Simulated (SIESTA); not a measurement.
# Energy of CaS along an even scaling of the cell

System: CaS (Fm-3m, 2 atoms in the cell).
Method: Kohn-Sham DFT of a periodic cell, PBE, PseudoDojo 0.4 standard, converted to PSML, no spin polarisation (SIESTA 5.4.2).

The 7 runs differ only in the geometry, by an even scaling of the cell at fixed fractional positions. The structure derives from an entry of the Crystallography Open Database.

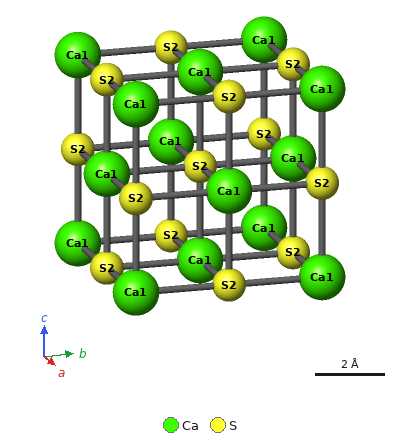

Figure 1. The structure of run 4 (ball-and-stick view of the cell 4 times as large as that of the calculation, set on its symmetry axes, seen slightly off an axis; atoms are numbered from 1 in the order of the input).

## The input of run 4
```
SystemName                      Oldhamite
SystemLabel                     CaS
NumberOfSpecies                 2
NumberOfAtoms                   2
%block ChemicalSpeciesLabel
  1  20 Ca
  2  16 S
%endblock ChemicalSpeciesLabel
%include structure.fdf

%block kgrid.MonkhorstPack
    8   0   0  0.0
    0   8   0  0.0
    0   0   8  0.0
%endblock kgrid.MonkhorstPack
XC.Functional                   GGA
XC.Authors                      PBE
PAO.BasisSize                   DZP
PAO.EnergyShift                 0.002 Ry
Mesh.Cutoff                     800 Ry
OccupationFunction              FD
ElectronicTemperature           0.05 eV
MaxSCFIterations                120
SCF.MustConverge                false
SCF.Mixer.Method                Pulay
SCF.Mixer.Weight                0.25
SCF.Mixer.History               8
SCF.DM.Tolerance                5.0e-05
SCF.H.Tolerance                 1.0e-03 eV
WriteForces                     true
Charge.Mulliken                 end
Charge.Hirshfeld                end
Charge.Voronoi                  end
SaveRho                         true
SaveElectrostaticPotential      true
%block PAO.Basis
  Ca 5
  n=3 0 1
    3.662
  n=4 0 2
    9.500 0.000
  n=3 1 1
    4.240
  n=4 1 1
    9.500
  n=3 2 1
    7.000
%endblock PAO.Basis
```

## File structure.fdf of run 4
```
LatticeConstant                 1.0 Ang
%block LatticeVectors
     0.0000000000     2.8430000000     2.8430000000
     2.8430000000     0.0000000000     2.8430000000
     2.8430000000     2.8430000000     0.0000000000
%endblock LatticeVectors
AtomicCoordinatesFormat         Fractional
%block AtomicCoordinatesAndAtomicSpecies
     0.0000000000     0.0000000000     0.0000000000  1  Ca
     0.5000000000     0.5000000000     0.5000000000  2  S
%endblock AtomicCoordinatesAndAtomicSpecies
```

Command:
```bash
siesta CaS.fdf > CaS.out 2>&1
```

Run 3 has the same physical settings and fractional positions; its lattice vectors (Å) are:
```
   0.000000    2.823919    2.823919
   2.823919    0.000000    2.823919
   2.823919    2.823919    0.000000
```

## Results, with one run withheld

| run | volume per atom (Å³) | free energy per atom, from the lowest run given (meV) | pressure (GPa) | gap on the mesh (eV) |
| --- | --- | --- | --- | --- |
| 1 | 21.600 | 24.03 | 5.01 | 2.14 |
| 2 | 22.060 | 11.99 | 3.42 | 2.20 |
| 3 | 22.519 | ? | ? | ? |
| 4 | 22.979 | 0.38 | 0.72 | 2.31 |
| 5 | 23.439 | 0.00 | −0.43 | 2.36 |
| 6 | 23.898 | 2.76 | −1.47 | 2.40 |
| 7 | 24.358 | 8.32 | −2.39 | 2.44 |

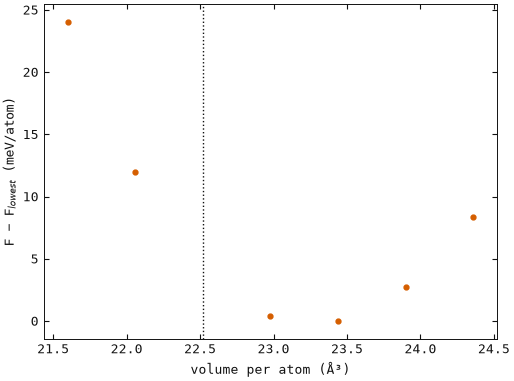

Figure 2. Free energy per atom of the runs given; the dotted line marks run 3.

Estimate the energy of run 3 from the others.

A cubic polynomial in V^(−2/3) (the Birch–Murnaghan form), fitted to the 6 runs given, misses them by at most 0.01 meV per atom. With x = V^(−2/3) − 0.12357 Å⁻², it reads F = 0.21128 + 1061.1 x + 6.2596e+05 x² + 8.221e+05 x³ (meV per atom). At run 3 it gives 4.26 meV per atom, and the run itself gives 4.26. The slope of the fit gives a pressure −dF/dV of 2.00 GPa there, and the run prints 2.00 GPa. The fit has its minimum at 23.261 Å³ per atom, where V d²F/dV² gives 57.5 GPa: the bulk modulus at this level, since symmetry fixes the shape and the positions. The gap on the mesh goes, without turning, from 2.14 eV in run 1 to 2.44 eV in run 7; run 3 has 2.26 eV. These are gaps of this functional on this mesh, which can miss the band edges; they aren't the measured gap.

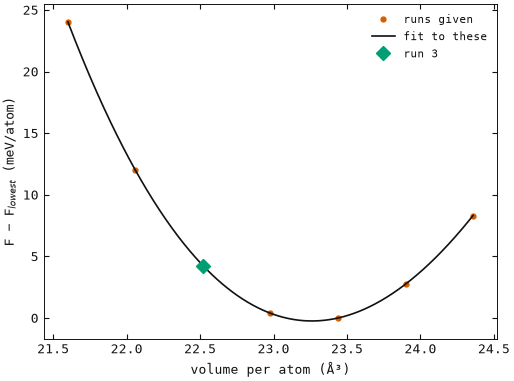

Figure 3. The fit and the withheld run.

## Some lines of the output (run 3)
```
[...]
outcell: Cell volume (Ang**3)        :     45.0388
stepf: Fermi-Dirac step function
siesta: Etot    =     -1357.516478
siesta: FreeEng =     -1357.516478
        iscf     Eharris(eV)        E_KS(eV)     FreeEng(eV)     dDmax    Ef(eV) dHmax(eV)
siesta: E_KS(eV) =            -1357.7911
siesta: E_KS - E_eggbox =     -1357.7911
siesta: Etot    =     -1357.791055
siesta: FreeEng =     -1357.791055
siesta:         Fermi =      -6.288363
siesta: Cell volume =         45.038783 Ang**3
    Orbital volume contribution        =           2.595684 eV
```

Notes: Points of doubt noted for this run: mulliken charges of long orbitals. With a small basis of atomic orbitals these values can differ much from converged plane-wave results.

Run times: 7 timed runs behind this (PBE single point; inputs of 2 atoms) took 82 to 94 s of wall time each (median 92 s), on one thread of Arm Neoverse N1. Launch command of the longest: `siesta < CaS.fdf > CaS.out 2>&1`. The hosts were shared, so the times are rough.
